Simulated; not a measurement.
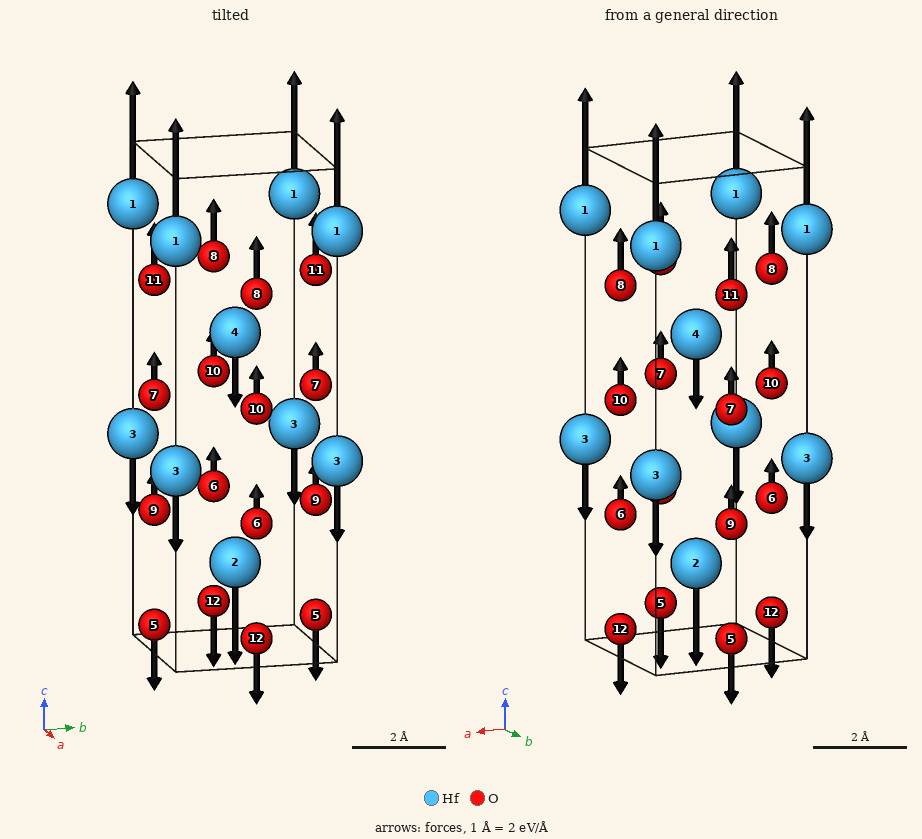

Crystal structure, spheres-only style, seen slightly off an axis and from a general direction. The wireframe shows the simulation cell. The arrows are the computed forces on the atoms.

System: HfO2. Method used: unnamed code, DFT r2SCAN, scalar-relativistic, plane waves, PAW. It ran with 500 eV cutoff, k-points on a 6×6×3 grid, Gaussian smearing of 0.05 eV, no spin polarisation.

Would an optimiser stop at this geometry?

Answer. No. The atoms still feel forces of up to about 4.4 eV/Å, far above a usual threshold of 0.01 to 0.03 eV/Å.

Name the atom under the greatest force.

Answer. Hf1, about 4.4 eV/Å.

The structure was taken from a structure as deposited in the Crystallography Open Database. The crystal was then opened or pressed together across a cut. The program was used for an electronic-structure calculation on it.

Timing: the r2SCAN single point behind this (12 atoms in its input) needed 28 s of wall time on 2 threads of Intel Xeon Platinum 8488C (Sapphire Rapids), with a peak memory of 0.79 GiB. The host was shared with other jobs. The program was a development build.
